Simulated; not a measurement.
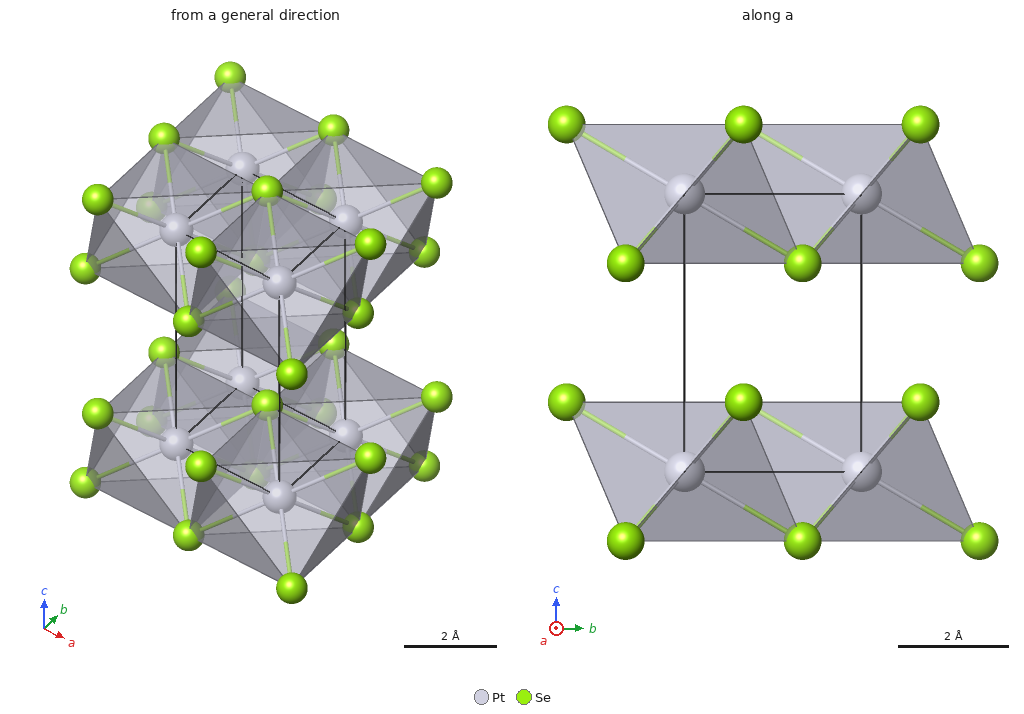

The crystal in a polyhedral representation, seen from a general direction and along the a axis. The conventional unit cell is drawn as a box. A few atoms beyond the faces are included.

The composition is PtSe2.

Give the prototype.

Cadmium iodide (CdI₂, 1T) type.

What lies around Pt?

Each Pt has six Se in a distorted octahedral arrangement at about 2.5 Å.

What is the topology of the bonding, in broad terms?

The bonds build PtSe2 layers parallel to (001).

It derives from a structure as deposited in the Crystallography Open Database. Earlier steps of the study, as a rule a relaxation of our own, may have changed the cell and positions, so they can lie some per cent off the listed ones. It went into a calculation with the program.

At this level of theory the run's own cell isn't at rest (compressed, at 7 GPa), so its distances can differ from those at equilibrium, the more so the softer the solid.

Timing: the PBE single point behind this (12 atoms in its input) took 1.7 min (wall time) on 2 threads of virtual AMD Turin (Zen 5), with a peak memory of 2.4 GiB. The host was shared, and the program was a development build.
